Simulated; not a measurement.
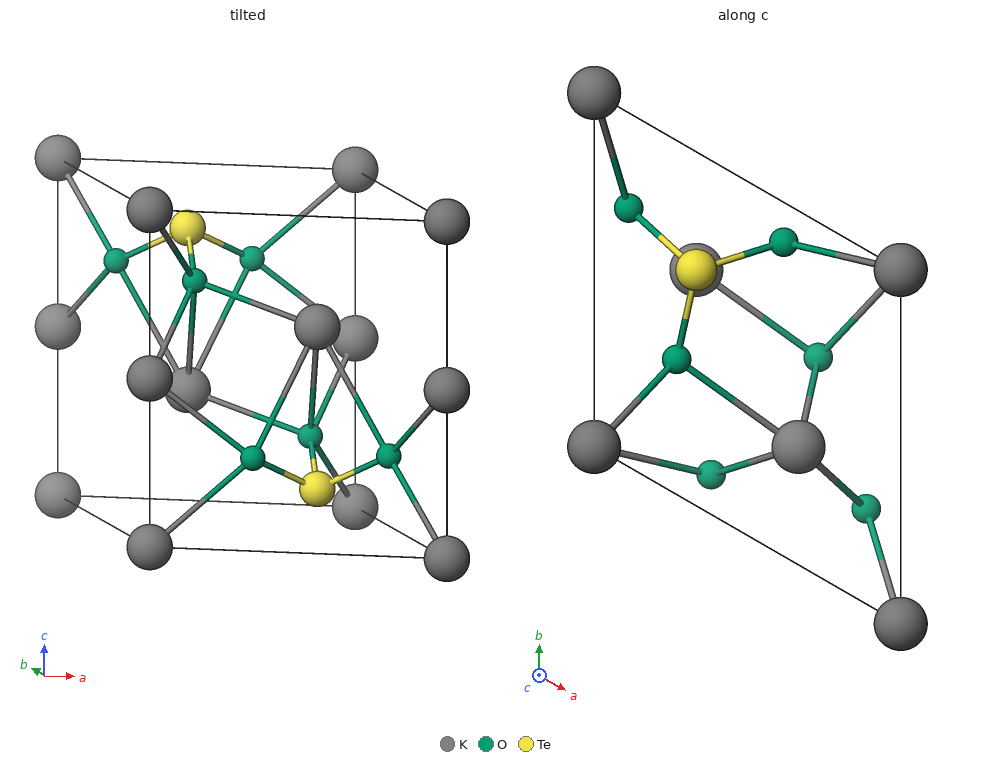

Structure drawing (ball-and-stick), viewed slightly off an axis and along the c axis. The edges of the conventional unit cell are marked. Cell: a = 6.33 Å, b = 6.33 Å, c = 7.13 Å, α = 90.00°, β = 90.00°, γ = 120.00°.

Shown is an entry, possibly a prediction, of the Crystallography Open Database, scaled to 102.7 % of the listed volume, as it stood before any relaxation. An electronic-structure calculation with the program was run on it.

Describe the crystal.

The formula is K₂TeO₃. It is primitive hexagonal, space group P-3 (No. 147). The cell comprises 2 formula units: 4 K, 2 Te, 6 O. Taking every contact within bonding distance, one finds K 6, Te 3 and O 5.

Theory: DFT, PAW plane waves, r2SCAN. Numerical settings: a 500 eV plane-wave basis, k-points about 0.23 Å⁻¹ apart, Gaussian smearing of 0.029 eV, no spin polarisation.

Is the electronic structure metallic or gapped?

An insulator at this level, with a gap of 4.17 eV on the k-mesh.

What net charge does each kind of atom have (Bader)?

K +0.86 e; Te +2.19 e; O -1.30 e.

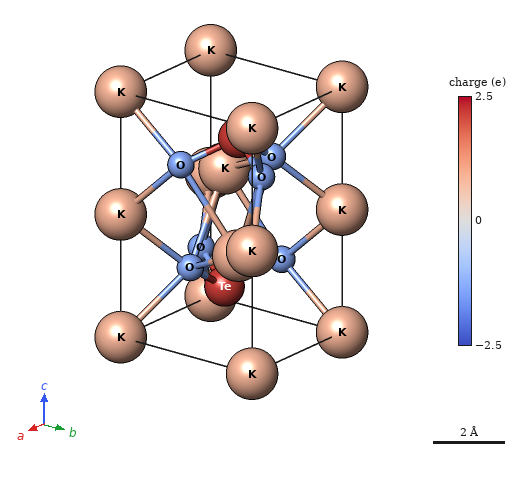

The atoms coloured by those charges. The run's cell of 12 atoms is drawn, so axes and origin can differ from the first picture.

Is the structure relaxed at this level of theory?

No. The largest force is 1.44 eV/Å, on Te. The pressure is 1.3 GPa, so the cell would expand.

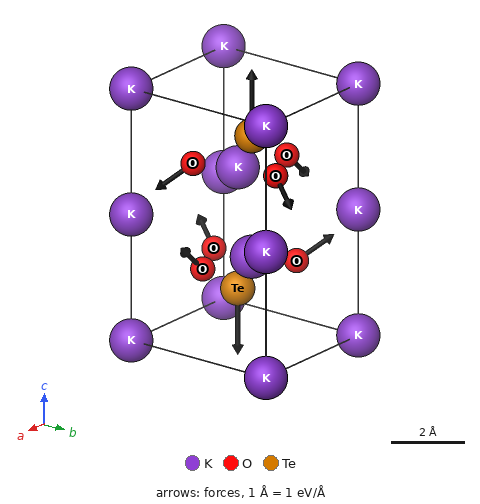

The forces as arrows. The run's cell of 12 atoms is drawn, so axes and origin can differ from the first picture.

Time and hardware: the run behind this (12 atoms in its input) took 2.4 min of wall time on one thread (processor not recorded). The program was a development build.
